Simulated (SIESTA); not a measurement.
**Energy of La$_{2}$O$_{3}$ along an even scaling of the cell**

System: La$_{2}$O$_{3}$ (P-3m1, 5 atoms in the cell).
Method: Kohn-Sham DFT of a periodic cell, LDA, PseudoDojo 0.4 standard, converted to PSML, no spin polarisation (SIESTA 5.4.2).

The 7 runs differ only in the geometry, by an even scaling of the cell at fixed fractional positions. The structure derives from a Materials Project entry.

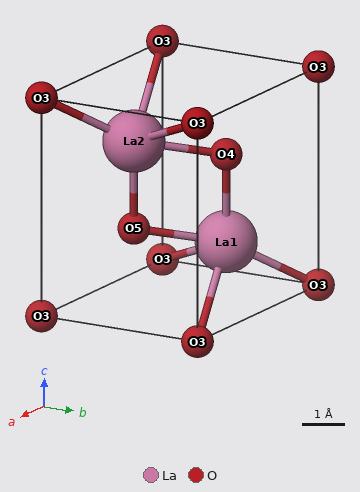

Figure 1. The structure of run 4 (ball-and-stick view of the cell of the calculation, seen at an oblique angle; atoms are numbered from 1 in the order of the input). An atom can appear more than once, as a periodic image.

### Input of run 4
```
SystemName                      La2O3
SystemLabel                     La2O3
NumberOfSpecies                 2
NumberOfAtoms                   5
%block ChemicalSpeciesLabel
  1  57 La
  2   8 O
%endblock ChemicalSpeciesLabel

LatticeConstant                 1.0 Ang
%block LatticeVectors
     3.9307778780     0.0000000000     0.0000000000
    -1.9653889390     3.4041534990     0.0000000000
     0.0000000000     0.0000000000     6.1119535200
%endblock LatticeVectors
AtomicCoordinatesFormat         Fractional
%block AtomicCoordinatesAndAtomicSpecies
     0.3333333333     0.6666666667     0.2462356800  1  La
     0.6666666667     0.3333333333     0.7537643200  1  La
     0.0000000000     0.0000000000     0.0000000000  2  O
     0.3333333333     0.6666666667     0.6458906500  2  O
     0.6666666667     0.3333333333     0.3541093500  2  O
%endblock AtomicCoordinatesAndAtomicSpecies

%block kgrid.MonkhorstPack
    6   0   0  0.0
    0   6   0  0.0
    0   0   4  0.0
%endblock kgrid.MonkhorstPack
XC.Functional                   LDA
XC.Authors                      PW92
PAO.BasisSize                   DZP
PAO.EnergyShift                 0.003 Ry
Mesh.Cutoff                     800 Ry
OccupationFunction              FD
ElectronicTemperature           0.05 eV
MaxSCFIterations                120
SCF.MustConverge                false
SCF.Mixer.Method                Pulay
SCF.Mixer.Weight                0.25
SCF.Mixer.History               8
SCF.DM.Tolerance                5.0e-05
SCF.H.Tolerance                 1.0e-03 eV
WriteForces                     true
Charge.Mulliken                 end
%block PAO.Basis
  La 5
  n=5 0 2
    4.197 0.000
  n=6 0 2
    9.500 0.000
  n=5 1 2
    4.957 0.000
  n=6 1 1
    9.500
  n=5 2 2
    8.463 0.000
%endblock PAO.Basis
```

Command:
```bash
siesta < La2O3.fdf > La2O3.out 2>&1
```

Lattice vectors (Å) and fractional positions of run 4:
```
   3.930778    0.000000    0.000000
  -1.965389    3.404153    0.000000
   0.000000    0.000000    6.111954
La  0.333333  0.666667  0.246236
La  0.666667  0.333333  0.753764
O   0.000000  0.000000  0.000000
O   0.333333  0.666667  0.645891
O   0.666667  0.333333  0.354109
```

Run 2 differs from it as follows:
```diff
-     3.9307778780     0.0000000000     0.0000000000
-    -1.9653889390     3.4041534990     0.0000000000
-     0.0000000000     0.0000000000     6.1119535200
+     3.8776527457     0.0000000000     0.0000000000
+    -1.9388263728     3.3581457848     0.0000000000
+     0.0000000000     0.0000000000     6.0293494275
```

### Results, with one run withheld

| run | volume per atom (Å³) | free energy per atom, from the lowest run given (meV) | pressure (GPa) | gap on the mesh (eV) |
| --- | --- | --- | --- | --- |
| 1 | 15.375 | 35.58 | 11.38 | 3.59 |
| 2 | 15.703 | ? | ? | ? |
| 3 | 16.030 | 4.82 | 4.01 | 3.61 |
| 4 | 16.357 | 0.00 | 0.78 | 3.59 |
| 5 | 16.684 | 1.38 | −2.05 | 3.56 |
| 6 | 17.011 | 8.23 | −4.62 | 3.53 |
| 7 | 17.338 | 20.10 | −6.93 | 3.50 |

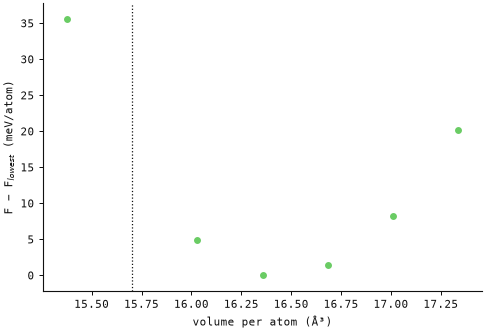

Figure 2. Free energy per atom of the runs given; the dotted line marks run 2.

Estimate the energy of run 2 from the others.

A cubic polynomial in V^(−2/3) (the Birch–Murnaghan form), fitted to the 6 runs given, misses them by at most 0.02 meV per atom. With x = V^(−2/3) − 0.15464 Å⁻², it reads F = −0.19401 + 2.2674 x + 7.0874e+05 x² + 3.7725e+05 x³ (meV per atom). At run 2 it gives 16.39 meV per atom, and the run itself gives 16.47. The slope of the fit gives a pressure −dF/dV of 7.46 GPa there, and the run prints 7.46 GPa. The fit has its minimum at 16.445 Å³ per atom, where V d²F/dV² gives 147 GPa. Cell shape and fractional positions are held, so this is the stiffness under even scaling; the relaxed bulk modulus wasn't computed. The gap on the mesh lies between 3.50 eV (run 7) and 3.61 eV (run 3); run 2 has 3.60 eV. These are gaps of this functional on this mesh, which can miss the band edges; they aren't the measured gap.

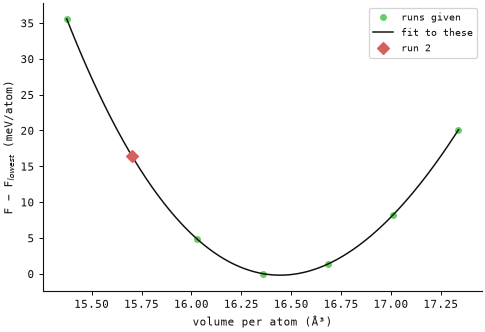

Figure 3. The fit and the withheld run.

### Some lines of the output (run 2)
```
[...]
outcell: Cell volume (Ang**3)        :     78.5125
stepf: Fermi-Dirac step function
siesta: Etot    =     -3252.194342
siesta: FreeEng =     -3252.194342
        iscf     Eharris(eV)        E_KS(eV)     FreeEng(eV)     dDmax    Ef(eV) dHmax(eV)
siesta: E_KS(eV) =            -3262.7589
siesta: E_KS - E_eggbox =     -3262.7589
siesta: Etot    =     -3262.758939
siesta: FreeEng =     -3262.758939
siesta:         Fermi =      -7.319107
siesta: Cell volume =         78.512519 Ang**3
    Orbital volume contribution        =           5.663581 eV
```

Notes on the run: xc_check: WARNING: Pseudopotential generated with GGA PBE functional. Points of doubt noted for this run: mulliken charges mean little with such far-reaching orbitals. With a small basis of atomic orbitals these values can differ much from converged plane-wave results.

Run times: 7 timed runs behind this (LDA single point; inputs of 5 atoms) took 4.8 to 6.3 min of wall time each (median 5.5 min), on one thread of Intel Xeon at 2.5 GHz (Skylake/Cascade Lake). The hosts were shared with other jobs, which can slow a run.
